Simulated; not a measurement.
A structure file:

```
W S
1.0
     3.12548    0.00000    0.00000
    -1.56274    2.70675    0.00000
     0.00000    0.00000   16.95311
W S
1 2
Cartesian
  -0.0036 1.8222 8.4268
  1.5562 0.9552 7.0783
  1.5728 0.8316 9.8748
```

Q: Describe what this structure looks like.

A: The material is WS2. Counting shared atoms by their share gives 1 W, 2 S, or 3 atoms. The polyhedra are WS6 trigonal prisms; they share edges. W is coordinated by six S in a distorted trigonal prismatic arrangement at 2.24 to 2.36 Å. Each S has three W in a trigonal pyramidal arrangement at 2.24 to 2.36 Å. Some metal-metal contacts may not be counted. The contacts within bonding distance build WS2 layers parallel to (001).

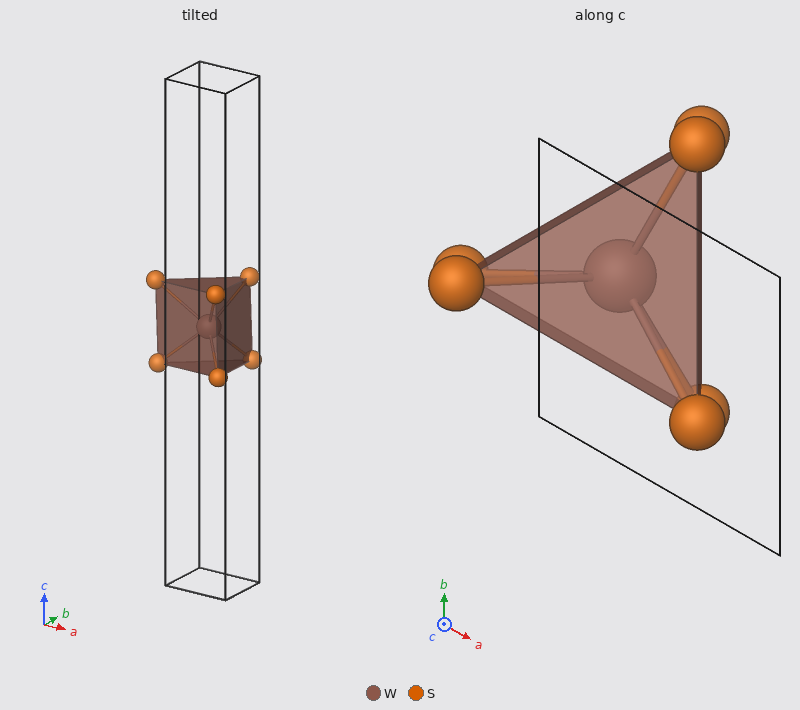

The crystal in a polyhedral representation, seen slightly off an axis and along the c axis. The wireframe shows the simulation cell. Some neighbours outside the box are added.

Origin of the cell: a structure listed in the Materials Project. The cell was then strained or its atoms displaced on purpose. It was run through an electronic-structure code as a DFT input.

At this level of theory the cell isn't at rest (compressed, at 8 GPa and forces up to 5.4 eV/Å), so its distances can differ from those at equilibrium, the more so the softer the solid.

The LDA single point behind this (3 atoms in its input) took 33 s of wall time on one thread of Arm Neoverse V1, with a peak memory of 0.55 GiB. Command: `dft run input.yaml --threads 1 --pin off --max-ram 2560MiB --backend cpu --events-out ev --progress --plain --runs-dir out`. The host was shared, so the time is rough. The program was a development build.
